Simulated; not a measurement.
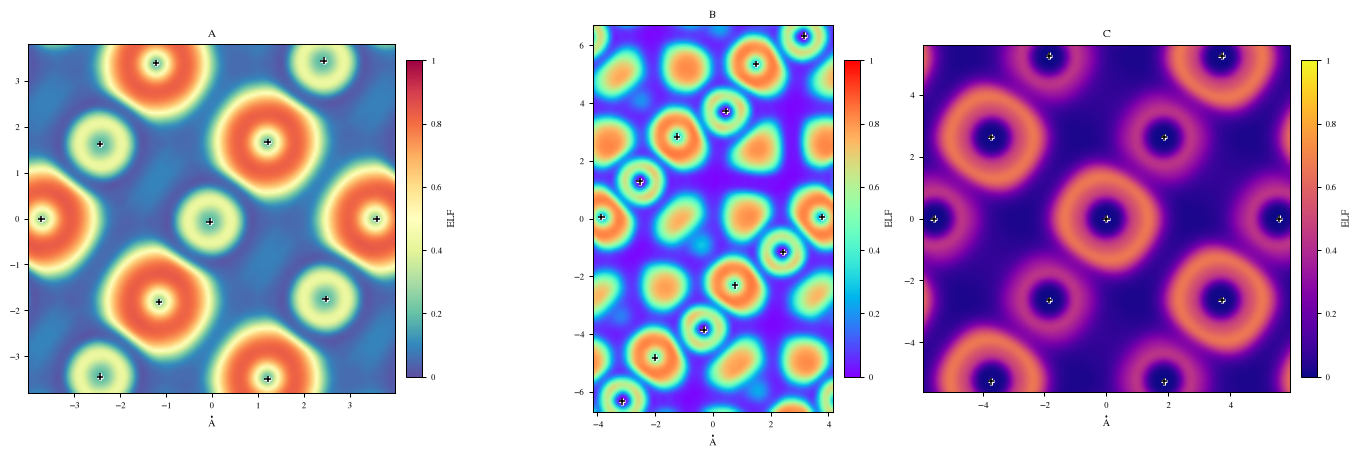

The electron localisation function of 3 systems, each on a plane through atoms (crosses mark nuclei in the plane).

Theory: DFT PBEsol, scalar-relativistic, plane waves, PAW.

System 1: Ti₉O₂₀ (cell charge −4, with a compensating background) (cell with a defect), the (110) plane of the calculation cell. The program warned that a starting moment wasn't kept; spin-polarised, but the moments vanished.

```
CELL_PARAMETERS angstrom
-5.65319 1.88440 -4.77915
-1.88440 -5.65319 4.77915
1.88440 5.65319 4.77915
ATOMIC_POSITIONS crystal
Ti 0.99696 0.99130 0.99885
Ti 0.80617 0.20399 0.59529
Ti 0.59344 0.40274 0.19752
Ti 0.20970 0.80628 0.41029
Ti 0.68987 0.55358 0.65615
Ti 0.30474 0.93683 0.84799
Ti 0.11332 0.16851 0.46474
Ti 0.90156 0.35109 0.05048
Ti 0.49841 0.74540 0.23309
O 0.70998 0.75974 0.85203
O 0.30203 0.16793 0.05999
O 0.09319 0.34426 0.65073
O 0.90156 0.55685 0.25625
O 0.50110 0.96009 0.46687
O 0.60770 0.61086 0.41737
O 0.19549 0.01191 0.60421
O 0.99170 0.20369 0.20517
O 0.81140 0.41561 0.81293
O 0.40161 0.84357 0.04297
O 0.70886 0.34151 0.44142
O 0.29446 0.75082 0.64185
O 0.09421 0.93469 0.23365
O 0.90158 0.14532 0.84471
O 0.50865 0.54952 0.05731
O 0.40157 0.35867 0.55804
O 0.00869 0.79740 0.79070
O 0.79448 0.98418 0.38969
O 0.59948 0.19638 0.98592
O 0.20365 0.58863 0.19787
```

System 2: Mg₁₅O₁₆ (cell charge −1, with a compensating background) (cell with a defect), the (100) plane of the calculation cell. Spin-polarised.

System 3: TePb, the (100) plane of the calculation cell. Space group Fm-3m; a cell that goes back to a database of computed crystals (as listed there, or changed since), not necessarily the ambient phase.

Question: Which map belongs to which system?

Answer: Panel A is system 2, Mg₁₅O₁₆: the plane holds Mg and O. Mg–O (2.07 Å): the ELF peaks at about 0.85 in the valence shell of O, 0.6 Å from its nucleus, and is about 0.35 at the midpoint. Panel B is system 1, Ti₉O₂₀: the plane holds Ti and O. Ti–O (1.81 Å): the ELF peaks at about 0.80 in the valence shell of O, 0.5 Å from its nucleus, and is about 0.25 at the midpoint; no shared electron pair shows on this line. Panel C is system 3, TePb: the plane holds Te and Pb. Te–Pb (3.22 Å): the ELF peaks at about 0.65 in the valence shell of Te, 1.2 Å from its nucleus, and drops to about 0.25 between the two atoms.

Wall-clock times: PBEsol single point (32 atoms), 10 s; PBEsol relaxation (2 runs, 29 to 31 atoms), 43 to 60 s each. They ran on 8 threads of Arm Neoverse V1 or Arm Neoverse V2. Launch command: `dft run input.yaml --threads 8 --pin off --max-ram 16384MiB --backend cpu --events-out ev --progress --plain --runs-dir out`. Each time covers all that its run computed. The hosts were shared, so the times are rough. The program was a development build.
